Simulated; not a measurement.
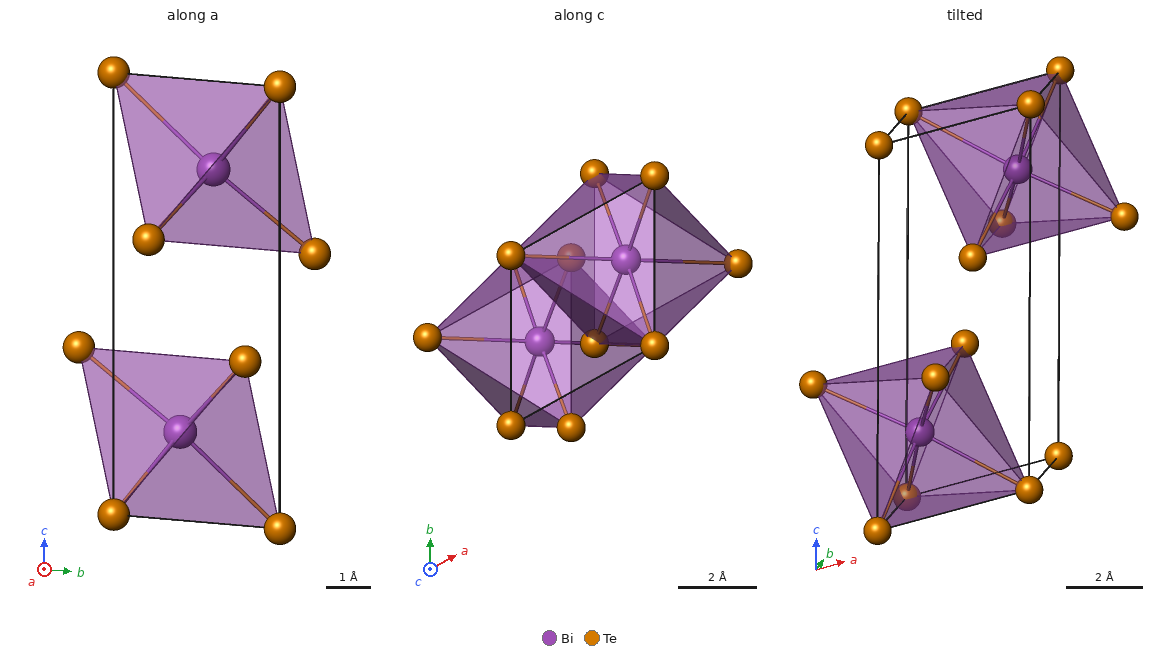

Polyhedral representation of a periodic structure, projected along the a axis, along the c axis and slightly off an axis. The frame is the conventional unit cell; atoms at its boundary are shown with their periodic copies. Some atoms of the next cells are drawn as well.

In words:

The structure is one of Bi₂Te₃. It is primitive triclinic, space group P-1 (No. 2). Cell content 2 Bi, 3 Te; Z = 1. The polyhedra are BiTe6 octahedra; they share corners and edges. Around each Bi lie six Te in a distorted octahedral arrangement at about 3.0 to 3.3 Å. Te takes two kinds of site: 1a with six Bi in a distorted octahedral arrangement at about 3.2 to 3.3 Å; 2i with three Bi in a trigonal pyramidal arrangement at about 3.0 to 3.1 Å. The contacts within bonding distance build Bi2Te3 layers parallel to (001).

Source of the structure: a structure as deposited in the Crystallography Open Database. The cell was then strained or its atoms displaced on purpose. It was run through an electronic-structure code as a DFT input.

Time and hardware: the run behind this (5 atoms in its input) took 4.7 min of wall time on 2 threads of Arm Neoverse V1, with a peak memory of 2.4 GiB. The host was shared with other jobs. The program was a development build.
